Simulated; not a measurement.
## Electronic structure of SiO₂ in real space

The calculation's input:

```
crystal:
  lattice:
    - [3.9863382722, 0.0, 0.0]
    - [0.0, 3.9863382722, 0.0]
    - [0.0, 0.0, 3.0382042036]
  atoms:
    - { symbol: Si, position: [0.5, 0.5, 0.5] }
    - { symbol: Si, position: [0.0, 0.0, 0.0] }
    - { symbol: O, position: [0.6930152168, 0.6930152168, 0.0] }
    - { symbol: O, position: [0.1930152168, 0.8069847832, 0.5] }
    - { symbol: O, position: [0.3069847832, 0.3069847832, 0.0] }
    - { symbol: O, position: [0.8069847832, 0.1930152168, 0.5] }
basis:
  ecutwfc: 420
kpoints:
  mp_grid: { grid: [6, 6, 10] }
hamiltonian:
  xc: pbe
scf:
  occupations: { method: gaussian, width: 0.05 }
output:
  forces: true
  stress: true
  eigenvalues: true
  write_density: true
  write_potential: true
  elf: true
  volumetric_format: npy
```

Command:

```sh
dft run input.yaml --threads 1 --pin off --max-ram 2560MiB --backend cpu --events-out ev --progress --plain --runs-dir out
```

Below, planes, directions and counts refer to the conventional cell (a = 3.99 Å, b = 3.99 Å, c = 3.04 Å, α = 90.00°, β = 90.00°, γ = 90.00°).

Space group P4₂/mnm; a cell that goes back to a database of computed crystals (as listed there, or changed since), not necessarily the ambient phase; not relaxed (largest force 1.1 eV/Å).

Computed with an electronic-structure code, DFT PBE, scalar-relativistic, plane waves, PAW.

Core electrons are frozen (PAW), and the valence fields are smoothed inside the atomic spheres.

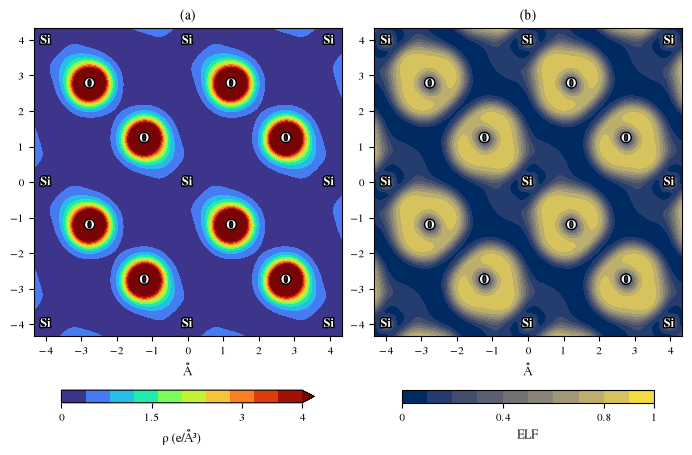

Figure 1. (a) valence charge density (pseudo); (b) electron localisation function on the (001) plane of the conventional cell.

### Interpret the plot.

The section cuts through Si and O sites. Si–O (1.73 Å): ρ at the midpoint is about 1 e/Å³; the ELF peaks at about 0.90 between the atoms. Between the atoms the lowest density in this plane is 0.08 e/Å³.

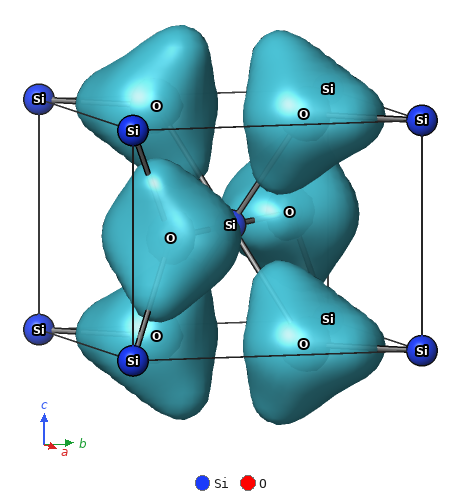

Figure 2. Isosurface of the ELF at 0.65 (cyan), seen slightly off an axis. Only the valence region is drawn (cores and ρ < 0.01 e/Å³ removed). Sticks mark near contacts.

### Where are the electrons localised?

The ELF exceeds this value in four regions on O in which the atom's valence shell and bonds are merged, counted in one cell of 6 atoms. Regions shared between cells count once. Profiles from the grid: Si–O (1.87 Å): the ELF peaks at about 0.85 between the atoms.

### Metal or insulator at this level of theory?

It is gapped, with a Kohn–Sham gap of 4.3 eV on the k-point mesh (the band edges may lie off the mesh, which would make the gap smaller).

Time and hardware: the PBE single point behind this (6 atoms in its input) took 11 s on one thread of AMD EPYC 7571, with a peak memory of 0.38 GiB. The host was shared with other jobs. The program was a development build.
